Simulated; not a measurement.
Cell and atoms:

```xyz
8
Lattice="11.4474 0.0000 0.0000 0.0000 4.0223 0.0000 0.0000 0.0000 4.4566" Properties=species:S:1:pos:R:3 pbc="T T T"
Sn    7.1149    1.0056    1.6467
Sn    4.3326    3.0167    2.8099
Sn   10.0563    3.0167    3.8750
Sn    1.3912    1.0056    0.5816
S     4.0049    1.0056    0.1008
S     7.4425    3.0167    4.3558
S     1.7188    3.0167    2.3290
S     9.7286    1.0056    2.1275
```

> Work out the structure from the coordinates.

The formula is SnS. Its lattice is primitive orthorhombic, its space group Pnma (No. 62). Counting shared atoms by their share gives 4 Sn, 4 S, or 8 atoms. Each Sn has three S in a trigonal pyramidal arrangement at 2.66 to 2.68 Å. Each S has three Sn in a trigonal pyramidal arrangement at 2.66 to 2.68 Å. The contacts within bonding distance build SnS layers parallel to (100).

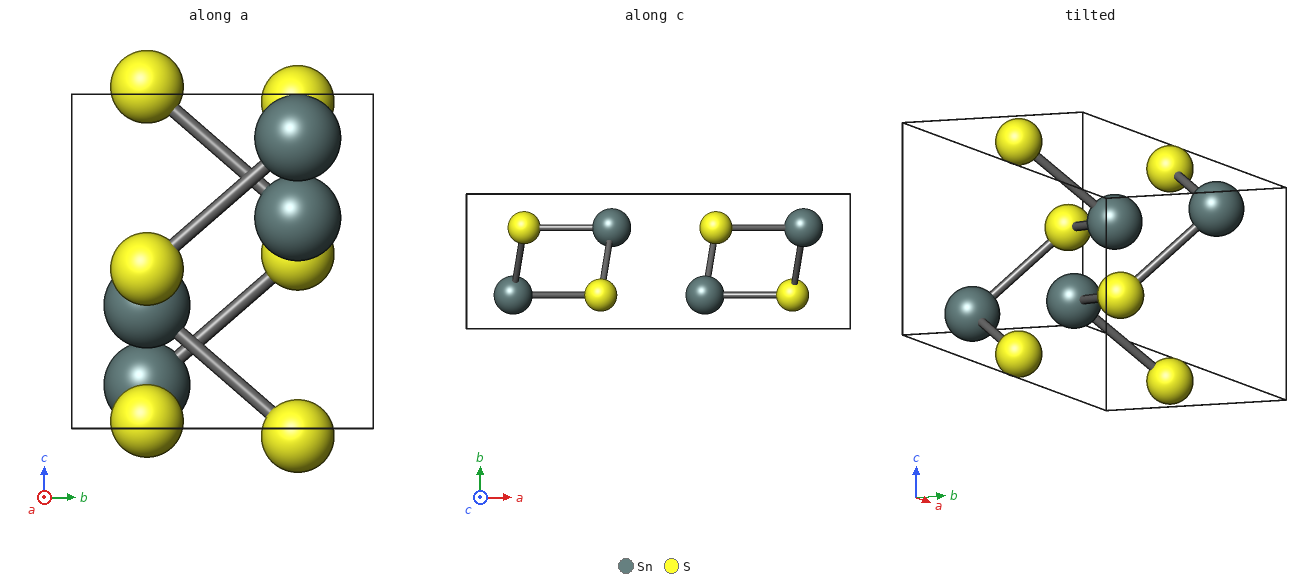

The figure gives a ball-and-stick picture of the atoms, viewed along the a axis, along the c axis and slightly off an axis. Atoms at the boundary of the conventional unit cell (the box) are drawn once for each face, edge or corner they touch. Colours: tin teal, sulfur yellow.

Its origin is a structure listed in the Materials Project. A relaxation with DFT PBE, scalar-relativistic, plane waves, PAW gave the geometry drawn.

A run of the PBE cell relaxation behind this (8 atoms in its input) took 43 s of wall time on 4 threads of Intel Xeon Platinum 8488C (Sapphire Rapids), with a peak memory of 0.93 GiB. The command was `dft run input.yaml --threads 4 --pin off --max-ram 8192MiB --backend cpu --events-out ev --progress --plain --runs-dir out`. The host was shared with other jobs. The program was a development build.
